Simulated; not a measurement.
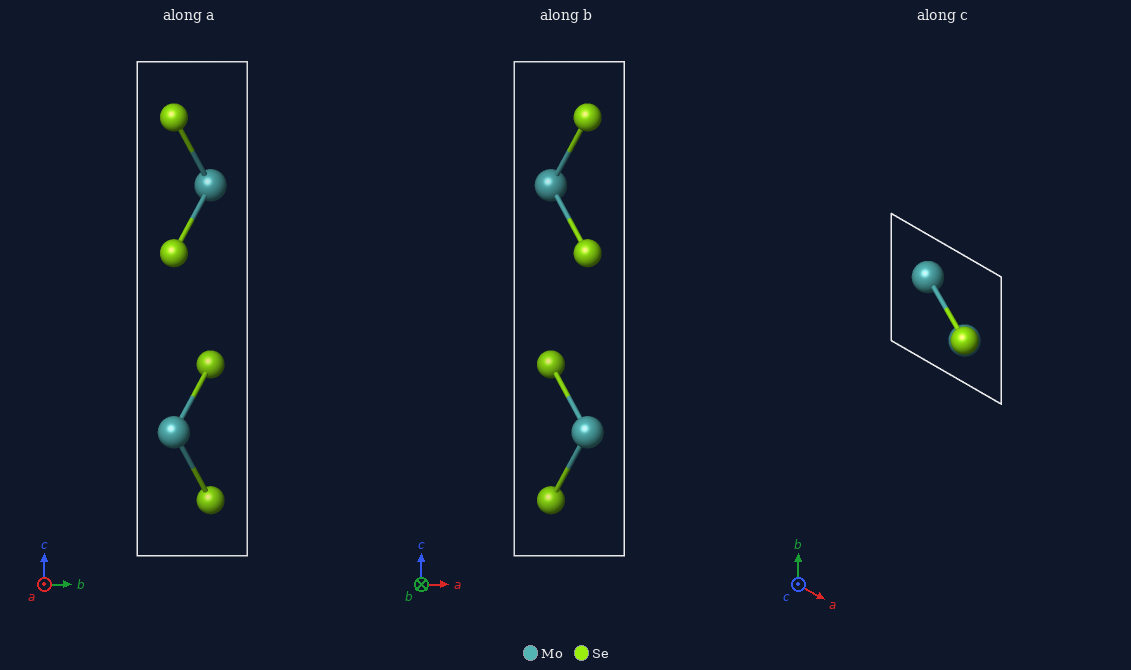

Drawn in the ball-and-stick manner and seen along the a axis, along the b axis and along the c axis. One conventional unit cell is outlined, and atoms on its boundary appear in each equivalent place.

Contacts drawn as bonds: Mo–Se up to 3.15 Å (cut-off distances).

Question: What composition does the cell have?

Answer: MoSe₂. The cell holds 2 Mo, 4 Se, counting shared atoms by their share.

Question: To which lattice type does it belong?

Answer: Primitive hexagonal.

Question: Which space group does it belong to?

Answer: P6_3/mmc (No. 194), with Mo on 2d and Se on 4f.

Question: Identify the structure type.

Answer: 2H molybdenite (MoS₂) type.

Question: In how many dimensions do the bonds extend?

Answer: The contacts within bonding distance build MoSe2 layers parallel to (001).

Origin of the cell: a structure listed in the Materials Project. Later steps of the study changed the cell or its atoms. The atoms were relaxed in a fixed cell with DFT PBE+D3(BJ), scalar-relativistic, plane waves, PAW.

At this level of theory the cell isn't at rest (compressed, at 7 GPa), so its distances can differ from those at equilibrium, the more so the softer the solid.

Timing: the PBE+D3(BJ) relaxation behind this (6 atoms in its input) took 37 s of wall time on one thread of Intel Xeon Platinum 8259CL (Skylake/Cascade Lake), with a peak memory of 0.51 GiB. Launch command: `dft run input.yaml --threads 1 --pin off --max-ram 2560MiB --backend cpu --events-out ev --progress --plain --runs-dir out`. The host was shared with other jobs. The program was a development build.
